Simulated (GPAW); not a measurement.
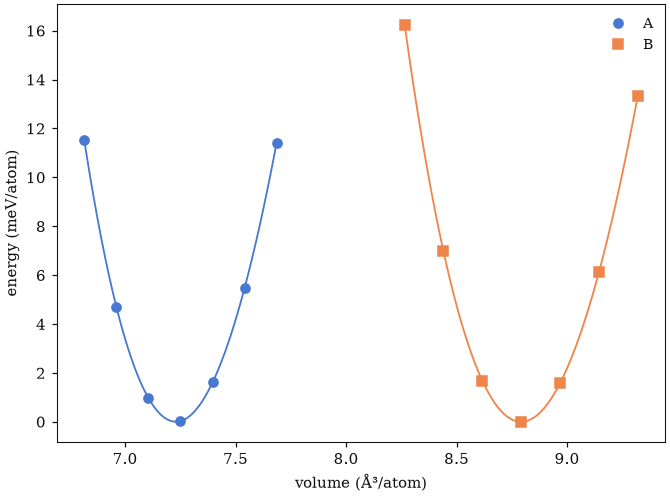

The figure compares two calculations of the energy against volume, each curve from its own zero. The first is for HfH₂, space group I4/mmm (No. 139).

The cell holds 3 atoms.

Method: PAW DFT in plane waves, on a grid or in atomic orbitals, no spin polarisation; energies at scaled volumes of the given cell, shape and fractions fixed, counted from the fit's minimum, third-order Birch-Murnaghan fit (GPAW 26.7.0). Level: PBE.

```csv
setting,value
k mesh,11×11×11
occupations,Fermi–Dirac
smearing width,0.05 eV
potentials,GPAW PAW data sets (gpaw data 1.2.1)
wave cutoff,600 eV
program settings,basis pw
```

In the second, Hf is replaced by Ti on all its sites, which gives TiH₂ in the same structure. The second calculation uses k mesh 12×12×12.

> Which of A and B is the second calculation, and what did the change do?

A. The equilibrium volume falls from 8.79 to 7.23 Å³/atom (−18 %) and the bulk modulus falls from 149 to 141 GPa (−5.4 %).

For both, limits of the calculation: the atomic fractions, and in a volume scan the shape, are frozen while scaling, which makes layered, chain and framework solids too stiff.

V0 and the bulk modulus come from third-order Birch–Murnaghan fits.

Run times: of two timed runs behind this (PBE equation of state; inputs of 3 atoms), the shorter took 2.9 min of wall time and the longer 4.3 min, on one thread of Arm Neoverse V2. The hosts were shared, so the times are rough.
